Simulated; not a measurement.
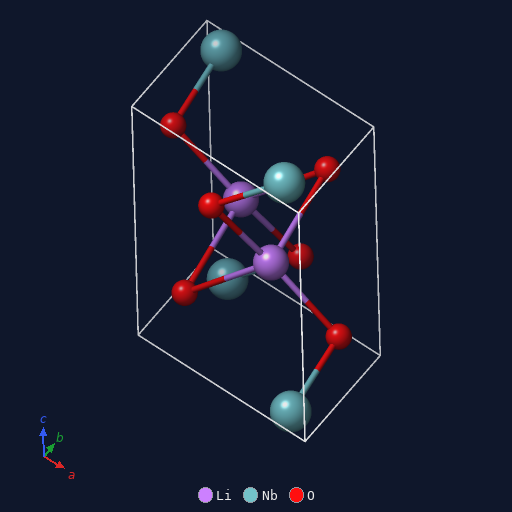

System: LiNbO₃, space group C2/m (No. 12). The picture shows the cell.

Input of the run:
```
crystal:
  lattice:
    - [2.5192211254, -4.8345349899, 0.0480809851]
    - [2.5192211254, 4.8345349899, 0.0480809851]
    - [-1.1012519021, 0.0, 4.9306063631]
  atoms:
    - { symbol: Li, position: [0.3357853921, 0.6642146079, 0.5] }
    - { symbol: Li, position: [0.6642146079, 0.3357853921, 0.5] }
    - { symbol: Nb, position: [0.1559681633, 0.8440318367, 0.0] }
    - { symbol: Nb, position: [0.8440318367, 0.1559681633, 0.0] }
    - { symbol: O, position: [0.8026379873, 0.8026379873, 0.79758235] }
    - { symbol: O, position: [0.1973620127, 0.1973620127, 0.20241765] }
    - { symbol: O, position: [0.0356961543, 0.4519200012, 0.7636355461] }
    - { symbol: O, position: [0.5480799988, 0.9643038457, 0.2363644539] }
    - { symbol: O, position: [0.9643038457, 0.5480799988, 0.2363644539] }
    - { symbol: O, position: [0.4519200012, 0.0356961543, 0.7636355461] }
kpoints:
  mp_grid: { grid: [6, 6, 4] }
hamiltonian:
  xc: r2scan
scf:
  occupations: { method: fixed }
dielectric: {}
```

Command:
```bash
dft run input.yaml --threads 4 --pin off --max-ram 6451MiB --backend cpu --events-out ev --progress --plain --runs-dir out
```

Calculation: Born effective charges by linear response at the zone centre, in units of the proton charge, Cartesian axes of the given cell; DFT, r2SCAN, plane waves, PAW. Level: r2SCAN, no spin polarisation.

- periodic directions: 3
- potentials: PAW
- wave cutoff: 500 eV
- k mesh: 6×6×4

Describe the result: the mean Born effective charge of each atom. The cases: Li 1; Li 2; Nb 1; Nb 2; O 1; O 2; O 3; O 4; O 5; O 6.

Nb 1 and Nb 2 share the largest size, 5.76 e, and the charges add up to 0.00 e. Nb 1 and Nb 2 are equally anisotropic; for Nb 1: its diagonal components run from 3.17 to 7.47 e.

```json
{"atom": "Li 1", "mean Born effective charge (e)": "1.25", "Born charge xx (e)": "1.188", "Born charge zz (e)": "1.640"}
{"atom": "Li 2", "mean Born effective charge (e)": "1.25", "Born charge xx (e)": "1.188", "Born charge zz (e)": "1.640"}
{"atom": "Nb 1", "mean Born effective charge (e)": "5.76", "Born charge xx (e)": "6.648", "Born charge zz (e)": "3.165"}
{"atom": "Nb 2", "mean Born effective charge (e)": "5.76", "Born charge xx (e)": "6.648", "Born charge zz (e)": "3.165"}
{"atom": "O 1", "mean Born effective charge (e)": "-2.37", "Born charge xx (e)": "-1.334", "Born charge zz (e)": "-1.355"}
{"atom": "O 2", "mean Born effective charge (e)": "-2.37", "Born charge xx (e)": "-1.334", "Born charge zz (e)": "-1.355"}
{"atom": "O 3", "mean Born effective charge (e)": "-2.32", "Born charge xx (e)": "-3.251", "Born charge zz (e)": "-1.725"}
{"atom": "O 4", "mean Born effective charge (e)": "-2.32", "Born charge xx (e)": "-3.251", "Born charge zz (e)": "-1.725"}
{"atom": "O 5", "mean Born effective charge (e)": "-2.32", "Born charge xx (e)": "-3.251", "Born charge zz (e)": "-1.725"}
{"atom": "O 6", "mean Born effective charge (e)": "-2.32", "Born charge xx (e)": "-3.251", "Born charge zz (e)": "-1.725"}
```

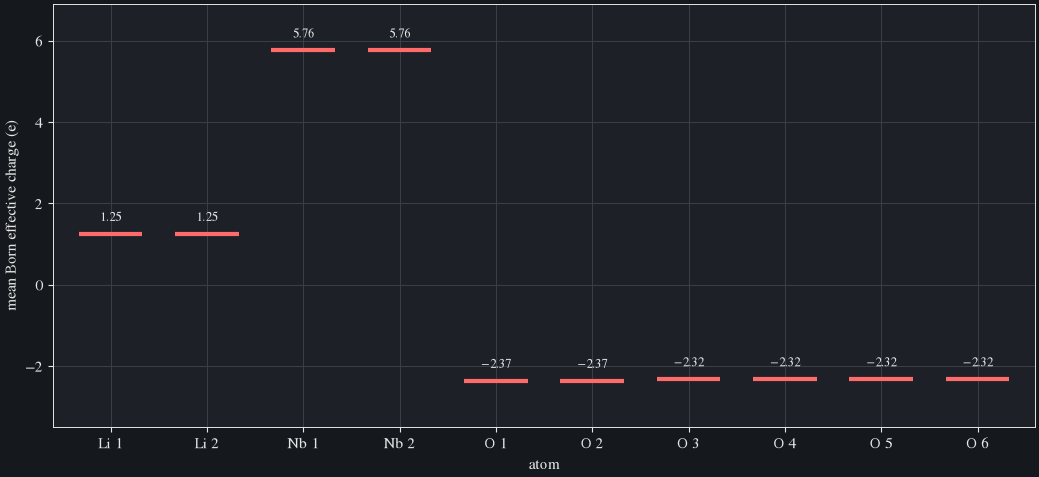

Time and hardware: the run behind this (10 atoms in its input) needed 3.1 min of wall time on 4 threads of Arm Neoverse V2, with a peak memory of 3 GiB. The host was shared, and the program was a development build.
